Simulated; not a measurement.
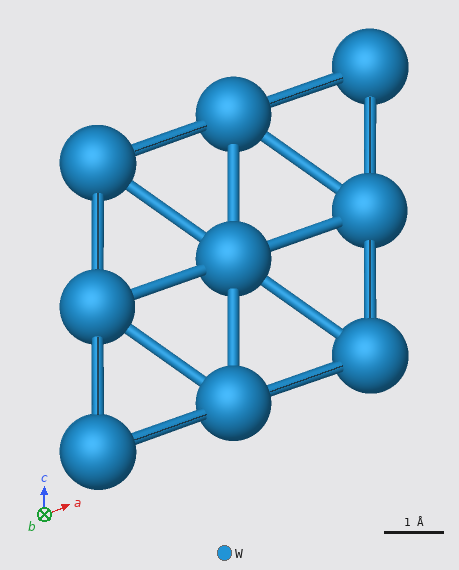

This ball-and-stick model is shown along the b axis. The edges of the unit cell are marked.

The cell is given by a = 5.654 Å, b = 5.654 Å, c = 5.654 Å, α = 60.00°, β = 60.00°, γ = 60.00°.

The composition is W.

How many neighbours does W have, and of what kind?

Answer. Each W has twelve W in a cuboctahedral arrangement at about 2.8 Å.

How do the bonded atoms link up through the crystal?

Answer. The bonds build a three-dimensional framework.

What structure would it have without the distortion?

Answer. Strictly the space group is I4mm (No. 107, within 0.01 Å). It is a distorted form of a face-centred cubic structure, space group Fm-3m (No. 225) within 0.25 Å: face-centred cubic (Cu type).

The starting point was a structure as deposited in the Crystallography Open Database. The cell was then strained or its atoms displaced on purpose. It went into a calculation with the program.

Timing: the PBEsol single point behind this (8 atoms in its input) took 2.5 min of wall time on one thread of Intel Xeon Platinum 8488C (Sapphire Rapids), with a peak memory of 1.5 GiB. The host was shared, and the program was a development build.
